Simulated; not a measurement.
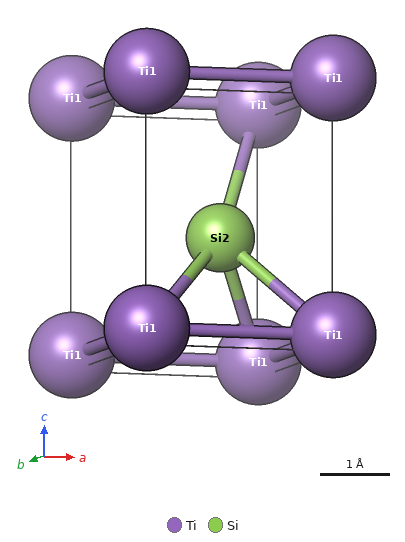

Fig. 1: The input geometry of run 1 (ball-and-stick view of the cell of the calculation, set on other vectors, seen at an oblique angle; atoms are numbered from 1 in the order of the input). An atom can appear more than once, as a periodic image.

# Mending a geometry relaxation on TiSi

System: TiSi (2 atoms in the cell).
Method of run 1: DFT PBEsol, scalar-relativistic, plane waves, PAW, no spin polarisation.

The structure derives from a Materials Project entry. The run did not end well. Text and figures count atoms from 1; the logs count them from 0 in places.

Input file, run 1:
```yaml
crystal:
  lattice:
    - [3.798949, 0.0, 0.0]
    - [0.0, 1.806697, 2.139481]
    - [0.0, -1.806697, 2.139481]
  atoms:
    - { symbol: Ti, position: [-0.0593694118, -0.0086581126, 0.035699694] }
    - { symbol: Si, position: [0.5156686579, 0.6044503329, 0.4922623771] }
basis:
  ecutwfc: 420
kpoints:
  mp_grid: { grid: [6, 8, 8] }
hamiltonian:
  xc: pbesol
scf:
  occupations: { method: gaussian, width: 0.1 }
output:
  forces: true
  stress: true
  eigenvalues: true
relax:
  adjacent_minimum: "off"
  f_tol: 0.005
  max_steps: 3
  cell: { stress_tol: 0.05 }
```

Command:
```bash
dft run input.yaml --threads 1 --pin off --max-ram 2560MiB --backend cpu --events-out ev --progress --plain --runs-dir out
```

Hardware: 1 thread of Intel Xeon @ 2.50GHz (Skylake/Cascade Lake), 189 GiB of memory available, shared host.

Output, shortened to warnings, some set-up lines, iterations and results (run 1):
```
Error: variable-cell relaxation did not converge after 3 steps: max|allowed force component| = 4.10e-1 eV/Å (threshold 5.0e-3), largest principal stress residual = 2.69e0 GPa on the free part of the cell (threshold 5.0e-2). Raise `relax.max_steps` over both its present limit and 3, loosen the thresholds, or start from a cell closer to the target (`relax.cell.p_target` or …
Basis set: ecut = 420 eV, 573 PW (Γ), exchange–correlation on 54×40×40 points (8 copies of the dense FFT grid, shifted against one another)
Symmetry: 1 space group operations
k-points: 196 of 384 (time reversal used)
Initial density: superposition of atomic densities (neutral atoms: chi_scale 0, normalization atom), corrected by the library's trained network
[...]
SCF iter   1: F=—  HF=-3095.940658 eV  |F-HF|=—  |Δ(HF+E_count)|=         —  Δρ=7.67e-3  dr2=1.22e-2  ethr=1.77e-3  ⟨swp⟩=5.0  Hψ=13000  notcnv=0
SCF iter   2: F=—  HF=-3095.937996 eV  |F-HF|=—  |Δ(HF+E_count)|=   2.66e-3  Δρ=3.86e-3  dr2=3.28e-3  ethr=7.65e-5  ⟨swp⟩=1.9  Hψ=4316  notcnv=0
SCF iter   3: F=—  HF=-3095.937326 eV  |F-HF|=—  |Δ(HF+E_count)|=   6.70e-4  Δρ=5.62e-4  dr2=1.75e-4  ethr=2.05e-5  ⟨swp⟩=2.6  Hψ=3544  notcnv=0
SCF iter   4: F=—  HF=-3095.937277 eV  |F-HF|=—  |Δ(HF+E_count)|=   4.95e-5  Δρ=1.97e-4  dr2=1.85e-5  ethr=1.10e-6  ⟨swp⟩=2.1  Hψ=3378  notcnv=0
SCF iter   5: F=—  HF=-3095.937268 eV  |F-HF|=—  |Δ(HF+E_count)|=   8.40e-6  Δρ=6.78e-5  dr2=1.83e-6  ethr=1.16e-7  ⟨swp⟩=2.4  Hψ=3050  notcnv=0
[... 16 lines ...]
SCF iter   6: F=—  HF=-3096.606310 eV  |F-HF|=—  |Δ(HF+E_count)|=   1.04e-6  Δρ=7.12e-6  dr2=6.50e-9  ethr=9.39e-10  ⟨swp⟩=2.6  Hψ=3752  notcnv=0
SCF iter   7: F=—  HF=-3096.606310 eV  |F-HF|=—  |Δ(HF+E_count)|=  1.85e-10  Δρ=7.98e-7  dr2=9.22e-11  ethr=4.06e-11  ⟨swp⟩=2.4  Hψ=3714  notcnv=0
SCF iter   8: F=-3096.606310 eV  HF=-3096.606310 eV  |F-HF|=1.82e-12  |Δ(HF+E_count)|=  2.64e-11  Δρ=1.84e-7  dr2=4.04e-12  ethr=1.00e-12  ⟨swp⟩=5.1  Hψ=9316  notcnv=0
SCF 3 converged in 8 iterations: F = -3096.606310 eV  dr2 = 4.04e-12
relax step   3: F+E_penalty+E_count = -3096.60631013 eV  Δ(F+E_penalty+E_count) = -1.239e-1 eV  max|allowed force component| = 4.098e-1 eV/Å  Δτ_max = 0.0312 Å  P = -0.339 …
Step failed. What follows is not a result of the run: it is the report of the last solve that finished, which converged after 8 SCF iterations.
Free energy (F): -3096.606310 eV
Harris-Foulkes:  -3096.606310 eV  (|F-HF|=1.82e-12)
Internal energy: -3096.600022 eV  (E = F + TS)
E sigma→0 (E₀):  -3096.603166 eV
Entropy (-TS):   -0.006288 eV (-3.144 meV/atom)
Fermi energy:    13.630004 eV
--- Per-component energies (eV) ---
  E_band       = -122.915930
  E_kinetic    = 317.748225
  E_local      = -947.685350  (includes V_loc(G=0)·N_el)
  E_nonlocal   = 35.334879
  E_hartree    = 408.660200
  E_xc         = -154.003924
  E_vxc        = -171.806665  (∫ρ·V_xc dr)
  E_paw        = -1521.912472  (= ΣΔE_a)
  E_vpaw       = -173.827538  (= ΣTr[D̂ρ^β])
  E_aug_tail   = 0.000115  (compensation charges beyond the density's cutoff)
  E_ewald      = -1234.912640
  E_core_change = 0.170945  (= ΣΔE_core)
  E_smearing   = -0.006288  (= −TS)
  E_closure    = 0.000000  (closes the sum)
  Σ components = -3096.606310   (vs F -3096.606310, Δ=0.00e0)
--- Forces (eV/Å), atoms counted from 1 ---
  atom   1  Ti     0.40981582     0.29773275     0.07509997
  atom   2  Si    -0.40981601    -0.29773357    -0.07510031
  max |Σ_I F_I| component: 8.18e-7 eV/Å
--- Stress (GPa, compression-positive) ---
        0.927343       1.114763       0.466112
        1.114763       0.595661      -0.189705
        0.466112      -0.189705      -2.624250
  P = ⅓ Tr σ = -0.3671 GPa (-3.671 kbar)
End of that report.
Error: variable-cell relaxation did not converge after 3 steps: max|allowed force component| = 4.10e-1 eV/Å (threshold 5.0e-3), largest principal stress residual = 2.69e0 GPa on the free part of the cell (threshold 5.0e-2). Raise `relax.max_steps` over both its present limit and 3, loosen the …
```

What should be changed in this input?

The run did not converge: “variable-cell relaxation did not converge after 3 steps: max|allowed force component| = 4.10e-1 eV/Å (threshold 5.0e-3), largest principal stress residual = 2.69e0 GPa on the free part of the cell (threshold 5.0e-2). Raise `relax.max_steps` over both its present limit and 3, loosen the thresholds, or start from a cell closer to the target (`relax.cell.p_target` or `relax.cell.sigma_target`) …” Its last values aren't those of a finished run.

A run of the same system that converges differs from this input as follows (lines with − go, lines with + come):
```diff
-  max_steps: 3
+  max_steps: 100
```

Output, shortened to warnings, some set-up lines, iterations and results (run 2):
```
Basis set: ecut = 420 eV, 573 PW (Γ), exchange–correlation on 54×40×40 points (8 copies of the dense FFT grid, shifted against one another)
Symmetry: 1 space group operations
k-points: 196 of 384 (time reversal used)
Initial density: superposition of atomic densities (neutral atoms: chi_scale 0, normalization atom), corrected by the library's trained network
[...]
SCF iter   1: F=—  HF=-3095.940658 eV  |F-HF|=—  |Δ(HF+E_count)|=         —  Δρ=7.67e-3  dr2=1.22e-2  ethr=1.77e-3  ⟨swp⟩=5.0  Hψ=13000  notcnv=0
SCF iter   2: F=—  HF=-3095.937996 eV  |F-HF|=—  |Δ(HF+E_count)|=   2.66e-3  Δρ=3.86e-3  dr2=3.28e-3  ethr=7.65e-5  ⟨swp⟩=1.9  Hψ=4316  notcnv=0
SCF iter   3: F=—  HF=-3095.937326 eV  |F-HF|=—  |Δ(HF+E_count)|=   6.70e-4  Δρ=5.62e-4  dr2=1.75e-4  ethr=2.05e-5  ⟨swp⟩=2.6  Hψ=3544  notcnv=0
SCF iter   4: F=—  HF=-3095.937277 eV  |F-HF|=—  |Δ(HF+E_count)|=   4.95e-5  Δρ=1.97e-4  dr2=1.85e-5  ethr=1.10e-6  ⟨swp⟩=2.1  Hψ=3378  notcnv=0
SCF iter   5: F=—  HF=-3095.937268 eV  |F-HF|=—  |Δ(HF+E_count)|=   8.40e-6  Δρ=6.78e-5  dr2=1.83e-6  ethr=1.16e-7  ⟨swp⟩=2.4  Hψ=3050  notcnv=0
[... 62 lines ...]
SCF iter   4: F=—  HF=-3096.637312 eV  |F-HF|=—  |Δ(HF+E_count)|=  2.88e-10  Δρ=4.77e-7  dr2=2.12e-11  ethr=2.80e-12  ⟨swp⟩=2.7  Hψ=3696  notcnv=0
SCF iter   5: F=-3096.637312 eV  HF=-3096.637312 eV  |F-HF|=1.36e-12  |Δ(HF+E_count)|=  3.64e-12  Δρ=1.11e-7  dr2=4.19e-12  ethr=1.00e-12  ⟨swp⟩=1.0  Hψ=2352  notcnv=0
SCF iter   6: F=-3096.637312 eV  HF=-3096.637312 eV  |F-HF|=1.82e-12  |Δ(HF+E_count)|=  9.09e-13  Δρ=2.97e-8  dr2=2.29e-13  ethr=1.00e-12  ⟨swp⟩=3.8  Hψ=8703  notcnv=0
SCF 9 converged in 6 iterations: F = -3096.637312 eV  dr2 = 2.29e-13
relax step   9: F+E_penalty+E_count = -3096.63731152 eV  Δ(F+E_penalty+E_count) = +1.450e-4 eV  max|allowed force component| = 4.551e-5 eV/Å  Δτ_max = 0.0000 Å  P = -0.006 …
basis re-selected at this cell: Δ(F+E_penalty+E_count) = +1.450e-4 eV, ΔP = -0.004 GPa vs the last step (what re-selecting the basis moved, of the pressure what is left beyond the Pulay correction that the steps carried, after the strain that the cell walked since its last selection, with what the …
SCF converged after 6 iterations
Free energy (F): -3096.637312 eV
Harris-Foulkes:  -3096.637312 eV  (|F-HF|=1.82e-12)
Internal energy: -3096.632209 eV  (E = F + TS)
E sigma→0 (E₀):  -3096.634760 eV
Entropy (-TS):   -0.005103 eV (-2.551 meV/atom)
Fermi energy:    13.971369 eV
--- Per-component energies (eV) ---
  E_band       = -119.165097
  E_kinetic    = 318.331608
  E_local      = -944.350425  (includes V_loc(G=0)·N_el)
  E_nonlocal   = 35.337344
  E_hartree    = 408.792482
  E_xc         = -154.177891
  E_vxc        = -172.048553  (∫ρ·V_xc dr)
  E_paw        = -1522.032257  (= ΣΔE_a)
  E_vpaw       = -174.020157  (= ΣTr[D̂ρ^β])
  E_aug_tail   = 0.000121  (compensation charges beyond the density's cutoff)
  E_ewald      = -1238.704137
  E_core_change = 0.170945  (= ΣΔE_core)
  E_smearing   = -0.005103  (= −TS)
  E_closure    = 0.000000  (closes the sum)
  Σ components = -3096.637312   (vs F -3096.637312, Δ=0.00e0)
--- Forces (eV/Å), atoms counted from 1 ---
  atom   1  Ti     0.00000679     0.00001738    -0.00004550
  atom   2  Si    -0.00000710    -0.00001739     0.00004552
  max |Σ_I F_I| component: 3.13e-7 eV/Å
--- Stress (GPa, compression-positive) ---
       -0.005460       0.000331       0.000842
        0.000331      -0.001858      -0.001075
        0.000842      -0.001075      -0.011071
  P = ⅓ Tr σ = -0.0061 GPa (-0.061 kbar)
--- Relaxed structure (8 steps of the walk, 8 accepted, 1 SCFs on fresh bases) ---
  F+E_penalty+E_count = -3096.63731152 eV   max|allowed force component| = 4.551e-5 eV/Å   (the final SCF, on the basis selected at the relaxed cell)
  cell:  # Å, volume = 28.1834 Å³
    - [3.8099327595725794, -4.2638727833902425e-6, -3.6620720726722916e-5]
    - [-2.2651755095228356e-5, 1.8202648623966113, 2.03197134630466]
    - [-1.85961459432588e-5, -1.8202360826958763, 2.0319470431213276]
  atoms:
    - { symbol: Ti, position: [-0.021850491606463053, 0.04789922215715679, 0.013984981332420102] }
    - { symbol: Si, position: [0.478149737706463, 0.5478929981428432, 0.5139770897675797] }
```

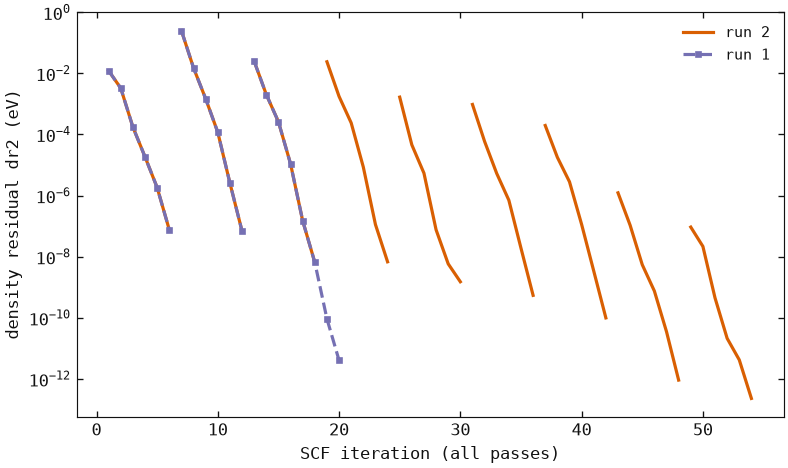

Fig. 2: Convergence of the two runs: density residual dr2 against the SCF iteration. A break in a curve parts two SCF passes. Run 2 takes 54 iterations in all, and run 1 stops after 20.

The two runs side by side:

| quantity | run 1 | run 2 |
| --- | --- | --- |
| outcome | not converged | converged |
| free energy per atom (eV) | – | −1548.3187 |
| gap on the mesh (eV) | – | 0.00 |
| pressure (GPa) | – | −0.01 |
| volume per atom (Å³) | – | 14.09 |
| largest force (eV/Å) | – | 0.000 |
| SCF iterations | – | 54 |
| irreducible k-points | – | 196 |
| wall time (shared host) | 57 s | 2.6 min |
